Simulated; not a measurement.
# SiO$_{2}$: a changed input and its effect

System: SiO$_{2}$ (I4₁22, 12 atoms in the cell).
Method of run A: Kohn-Sham DFT of a periodic cell, PBE, built-in PAW, no spin polarisation.

The structure derives from a Materials Project entry. Text and figures count atoms from 1; the logs count them from 0 in places.

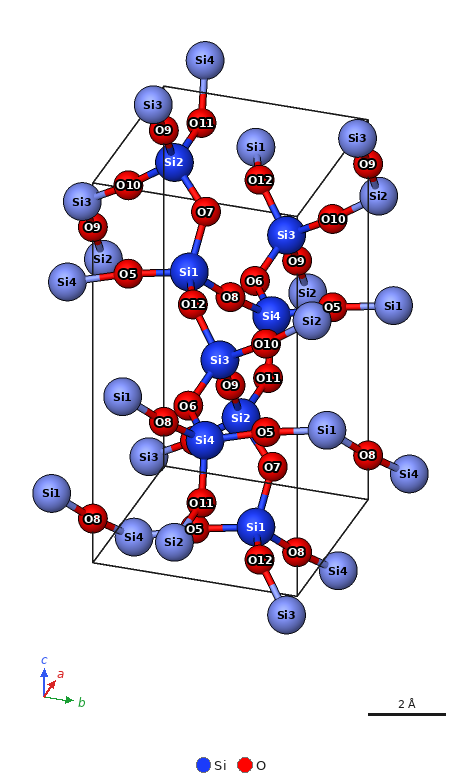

Fig. 1: The input geometry (ball-and-stick view of the cell 2 times as large as that of the calculation, set on its symmetry axes, seen at an oblique angle; neighbours outside the cell are drawn fainter; atoms are numbered from 1 in the order of the input). An atom can appear more than once, as a periodic image.

## Input, run A
```yaml
crystal:
  lattice:
    - [-2.837898, 2.837898, 5.66021]
    - [2.837898, -2.837898, 5.66021]
    - [2.837898, 2.837898, -5.66021]
  atoms:
    - { symbol: Si, position: [0.875, 0.263618, 0.888618] }
    - { symbol: Si, position: [0.013618, 0.625, 0.888618] }
    - { symbol: Si, position: [0.736382, 0.125, 0.111382] }
    - { symbol: Si, position: [0.375, 0.986382, 0.111382] }
    - { symbol: O, position: [0.633727, 0.133727, 0.5] }
    - { symbol: O, position: [0.467877, 0.967877, 0.935754] }
    - { symbol: O, position: [0.032123, 0.532123, 0.064246] }
    - { symbol: O, position: [0.116273, 0.116273, 0.0] }
    - { symbol: O, position: [0.883727, 0.883727, 0.0] }
    - { symbol: O, position: [0.866273, 0.366273, 0.5] }
    - { symbol: O, position: [0.282123, 0.717877, 0.0] }
    - { symbol: O, position: [0.717877, 0.282123, 0.0] }
hamiltonian:
  xc: pbe
  pseudopotentials: { kind: paw }
kpoints:
  mp_grid: { grid: [7, 7, 7] }
scf:
  occupations: { method: fermi_dirac, width: 0.05 }
basis:
  ecutwfc: "500 eV"
output:
  forces: true
  stress: true
  eigenvalues: true
  write_density: true
  write_potential: true
  elf: true
  volumetric_format: npy
```

Launched with:
```bash
dft run input.yaml --threads 4 --pin off --max-ram 11264MiB --backend cpu --events-out ev --progress --plain --runs-dir out
```

Hardware: 4 threads of Arm Neoverse V2, 24 GiB of memory available, shared host.

## Output, shortened to warnings, some set-up lines, iterations and results (run A)
```
Basis set: ecut = 500 eV, 4613 PW (Γ), exchange–correlation on 108×108×108 points (8 copies of the dense FFT grid, shifted against one another)
Symmetry: 8 space group operations
k-points: 40 of 343 (time reversal used)
Initial density: superposition of atomic densities (neutral atoms: chi_scale 0, normalization atom), corrected by the library's trained network
[...]
SCF iter   1: F=—  HF=-7094.671131 eV  |F-HF|=—  |Δ(HF+E_count)|=         —  Δρ=2.18e-3  dr2=4.27e-3  ethr=1.77e-3  ⟨swp⟩=6.7  Hψ=9288  notcnv=0  defer=60
SCF iter   2: F=—  HF=-7094.672760 eV  |F-HF|=—  |Δ(HF+E_count)|=   1.63e-3  Δρ=1.08e-3  dr2=8.14e-4  ethr=6.67e-6  ⟨swp⟩=2.2  Hψ=3227  notcnv=0  defer=116
SCF iter   3: F=—  HF=-7094.673460 eV  |F-HF|=—  |Δ(HF+E_count)|=   7.00e-4  Δρ=3.73e-4  dr2=1.98e-4  ethr=1.27e-6  ⟨swp⟩=2.3  Hψ=2639  notcnv=0  defer=116
SCF iter   4: F=—  HF=-7094.673542 eV  |F-HF|=—  |Δ(HF+E_count)|=   8.19e-5  Δρ=7.23e-5  dr2=1.01e-5  ethr=3.09e-7  ⟨swp⟩=2.0  Hψ=2406  notcnv=0  defer=116
SCF iter   5: F=—  HF=-7094.673504 eV  |F-HF|=—  |Δ(HF+E_count)|=   3.81e-5  Δρ=4.78e-5  dr2=3.07e-6  ethr=1.58e-8  ⟨swp⟩=2.0  Hψ=2698  notcnv=0  defer=116
SCF iter   6: F=—  HF=-7094.673504 eV  |F-HF|=—  |Δ(HF+E_count)|=   1.79e-8  Δρ=1.34e-5  dr2=3.02e-7  ethr=4.79e-9  ⟨swp⟩=2.0  Hψ=2653  notcnv=0  defer=116
SCF iter   7: F=-7094.673504 eV  HF=-7094.673504 eV  |F-HF|=2.01e-8  |Δ(HF+E_count)|=   8.72e-8  Δρ=3.22e-6  dr2=1.82e-8  ethr=1.56e-10  ⟨swp⟩=17.4  Hψ=14188  notcnv=0
SCF 1 converged in 7 iterations: F = -7094.673504 eV  dr2 = 1.82e-8
SCF converged after 7 iterations
Free energy (F): -7094.673504 eV
Harris-Foulkes:  -7094.673504 eV  (|F-HF|=2.01e-8)
Internal energy: -7094.673504 eV  (E = F + TS)
E sigma→0 (E₀):  -7094.673504 eV
Fermi energy:    3.762991 eV
--- Per-component energies (eV) ---
  E_band       = -371.575413
  E_kinetic    = 1603.808256
  E_local      = -4821.722878  (includes V_loc(G=0)·N_el)
  E_nonlocal   = 479.864730
  E_hartree    = 1808.955255
  E_xc         = -814.978166
  E_vxc        = -945.781288  (∫ρ·V_xc dr)
  E_paw        = -3324.334117  (= ΣΔE_a)
  E_vpaw       = -305.662838  (= ΣTr[D̂ρ^β])
  E_aug_tail   = 0.008237  (compensation charges beyond the density's cutoff)
  E_ewald      = -2026.274819
  E_smearing   = -0.000000  (= −TS)
  E_closure    = -0.000000  (closes the sum)
  Σ components = -7094.673504   (vs F -7094.673504, Δ=0.00e0)
--- Forces (eV/Å), atoms counted from 1 ---
  atom   1  Si     0.00778223     0.00000000     0.00000000
  atom   2  Si    -0.00000000     0.00778223    -0.00000000
  atom   3  Si    -0.00000000    -0.00778223    -0.00000000
  atom   4  Si    -0.00778223     0.00000000    -0.00000000
  atom   5  O      0.00000000     0.00000000     0.00111458
  atom   6  O      0.00688502     0.00688502     0.00000000
  atom   7  O     -0.00688502    -0.00688502     0.00000000
  atom   8  O      0.00000000    -0.00000000    -0.00111458
  atom   9  O     -0.00000000     0.00000000     0.00111458
  atom  10  O     -0.00000000    -0.00000000    -0.00111458
  atom  11  O      0.00688502    -0.00688502     0.00000000
  atom  12  O     -0.00688502     0.00688502     0.00000000
  max |Σ_I F_I| component: 3.47e-18 eV/Å
--- Stress (GPa, compression-positive) ---
        0.060939       0.000000       0.000000
        0.000000       0.060939      -0.000000
        0.000000      -0.000000      -0.253005
  P = ⅓ Tr σ = -0.0437 GPa (-0.437 kbar)
```

The input of run B differs as follows (lines with − go, lines with + come):
```diff
-  mp_grid: { grid: [7, 7, 7] }
+  mp_grid: { grid: [9, 9, 9] }
-basis:
-  ecutwfc: "500 eV"
-  write_density: true
-  write_potential: true
-  elf: true
-  volumetric_format: npy
```

How does run B compare with run A?

The free energy of run B is 3.4 meV per atom higher, the joint effect of these numerical settings. The number of SCF iterations is the same. The irreducible k-points go from 40 to 75. The plane waves at Γ go from 4613 to 3571.

## Output, shortened to warnings, some set-up lines, iterations and results (run B)
```
Basis set: ecut = 420 eV, 3571 PW (Γ), exchange–correlation on 96×96×96 points (8 copies of the dense FFT grid, shifted against one another)
Symmetry: 8 space group operations
k-points: 75 of 729 (time reversal used)
Initial density: superposition of atomic densities (neutral atoms: chi_scale 0, normalization atom), corrected by the library's trained network
[...]
SCF iter   1: F=—  HF=-7094.630540 eV  |F-HF|=—  |Δ(HF+E_count)|=         —  Δρ=2.13e-3  dr2=4.55e-3  ethr=1.77e-3  ⟨swp⟩=6.8  Hψ=17451  notcnv=0  defer=107
SCF iter   2: F=—  HF=-7094.631860 eV  |F-HF|=—  |Δ(HF+E_count)|=   1.32e-3  Δρ=9.89e-4  dr2=8.05e-4  ethr=7.11e-6  ⟨swp⟩=2.0  Hψ=5675  notcnv=0  defer=231
SCF iter   3: F=—  HF=-7094.632556 eV  |F-HF|=—  |Δ(HF+E_count)|=   6.96e-4  Δρ=3.87e-4  dr2=1.93e-4  ethr=1.26e-6  ⟨swp⟩=2.9  Hψ=5835  notcnv=0  defer=40
SCF iter   4: F=—  HF=-7094.632727 eV  |F-HF|=—  |Δ(HF+E_count)|=   1.71e-4  Δρ=7.13e-5  dr2=9.99e-6  ethr=3.01e-7  ⟨swp⟩=2.0  Hψ=4678  notcnv=0  defer=40
SCF iter   5: F=—  HF=-7094.632675 eV  |F-HF|=—  |Δ(HF+E_count)|=   5.19e-5  Δρ=4.99e-5  dr2=3.33e-6  ethr=1.56e-8  ⟨swp⟩=2.0  Hψ=5129  notcnv=0  defer=40
SCF iter   6: F=—  HF=-7094.632675 eV  |F-HF|=—  |Δ(HF+E_count)|=   5.86e-8  Δρ=1.10e-5  dr2=2.31e-7  ethr=5.21e-9  ⟨swp⟩=2.0  Hψ=4903  notcnv=0  defer=40
SCF iter   7: F=-7094.632675 eV  HF=-7094.632675 eV  |F-HF|=1.88e-8  |Δ(HF+E_count)|=   1.28e-7  Δρ=2.48e-6  dr2=1.31e-8  ethr=1.56e-10  ⟨swp⟩=9.2  Hψ=13566  notcnv=0
SCF 1 converged in 7 iterations: F = -7094.632675 eV  dr2 = 1.31e-8
SCF converged after 7 iterations
Free energy (F): -7094.632675 eV
Harris-Foulkes:  -7094.632675 eV  (|F-HF|=1.88e-8)
Internal energy: -7094.632675 eV  (E = F + TS)
E sigma→0 (E₀):  -7094.632675 eV
Fermi energy:    3.768587 eV
--- Per-component energies (eV) ---
  E_band       = -371.618291
  E_kinetic    = 1605.196338
  E_local      = -4821.880937  (includes V_loc(G=0)·N_el)
  E_nonlocal   = 478.661602
  E_hartree    = 1808.981205
  E_xc         = -815.333631
  E_vxc        = -946.240553  (∫ρ·V_xc dr)
  E_paw        = -3324.002971  (= ΣΔE_a)
  E_vpaw       = -305.338922  (= ΣTr[D̂ρ^β])
  E_aug_tail   = 0.020538  (compensation charges beyond the density's cutoff)
  E_ewald      = -2026.274819
  E_smearing   = -0.000000  (= −TS)
  E_closure    = -0.000000  (closes the sum)
  Σ components = -7094.632675   (vs F -7094.632675, Δ=0.00e0)
--- Forces (eV/Å), atoms counted from 1 ---
  atom   1  Si     0.00772729     0.00000000     0.00000000
  atom   2  Si    -0.00000000     0.00772729     0.00000000
  atom   3  Si    -0.00000000    -0.00772729    -0.00000000
  atom   4  Si    -0.00772729    -0.00000000     0.00000000
  atom   5  O      0.00000000     0.00000000    -0.00026999
  atom   6  O      0.00753514     0.00753514     0.00000000
  atom   7  O     -0.00753514    -0.00753514     0.00000000
  atom   8  O      0.00000000    -0.00000000     0.00026999
  atom   9  O     -0.00000000     0.00000000    -0.00026999
  atom  10  O     -0.00000000    -0.00000000     0.00026999
  atom  11  O      0.00753514    -0.00753514    -0.00000000
  atom  12  O     -0.00753514     0.00753514     0.00000000
  max |Σ_I F_I| component: 8.67e-18 eV/Å
--- Stress (GPa, compression-positive) ---
        0.045981       0.000000       0.000000
        0.000000       0.045981      -0.000000
        0.000000      -0.000000      -0.270042
  P = ⅓ Tr σ = -0.0594 GPa (-0.594 kbar)
```

## The two runs side by side

| quantity | run A | run B |
| --- | --- | --- |
| outcome | converged | converged |
| free energy per atom (eV) | −591.2228 | −591.2194 |
| gap on the mesh (eV) | 4.84 | 4.84 |
| pressure (GPa) | −0.04 | −0.06 |
| largest force (eV/Å) | 0.010 | 0.011 |
| SCF iterations | 7 | 7 |
| irreducible k-points | 40 | 75 |
| plane waves at Γ | 4613 | 3571 |
| wall time (shared host) | 13 s | 12 s |
